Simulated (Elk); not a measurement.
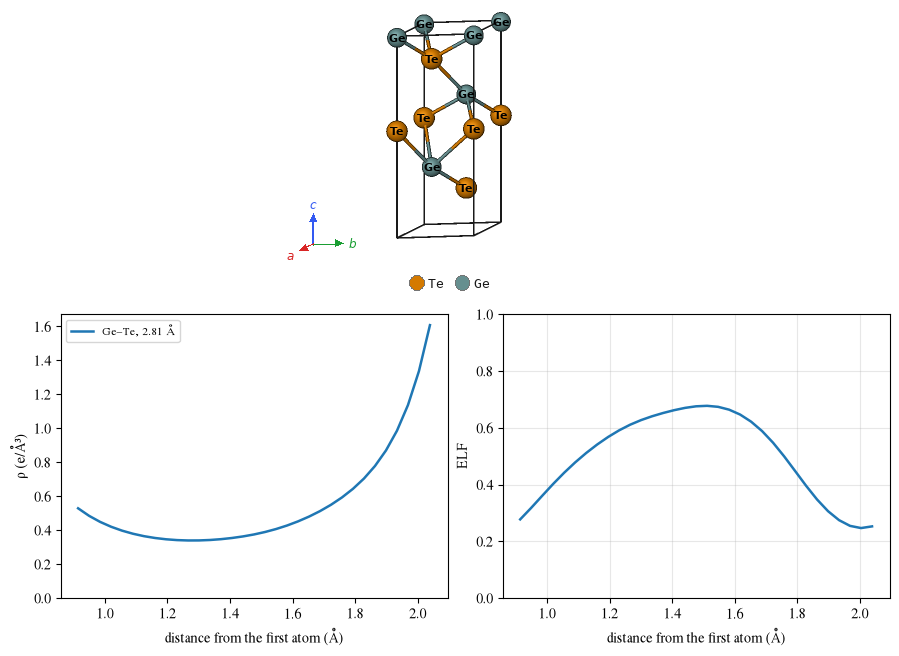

Figure 1: GeTe. Electron density and electron localisation function along straight lines between neighbouring atoms. The curves leave out the atomic cores. The structure is drawn too.

Space group R3m; a structure from a database of computed crystals, not necessarily the ambient phase.

The calculation used Elk Kohn-Sham DFT of a periodic cell, PBE, APW+lo converged in Elk 11.2.3 (patched build).

> What can be read from the curves?

Ge–Te (2.81 Å): ρ at the midpoint is about 0.35 e/Å³; the ELF peaks at about 0.70 in the valence shell of Te, 1.3 Å from its nucleus, and is about 0.65 at the midpoint.

Run time: the PBE single point behind this (2 atoms in its input) took 5.8 min of wall time on 4 threads of Intel Xeon at 2.5 GHz (Skylake/Cascade Lake). The command was `OMP_NUM_THREADS=4 elk`. The host was shared, so the time is rough.
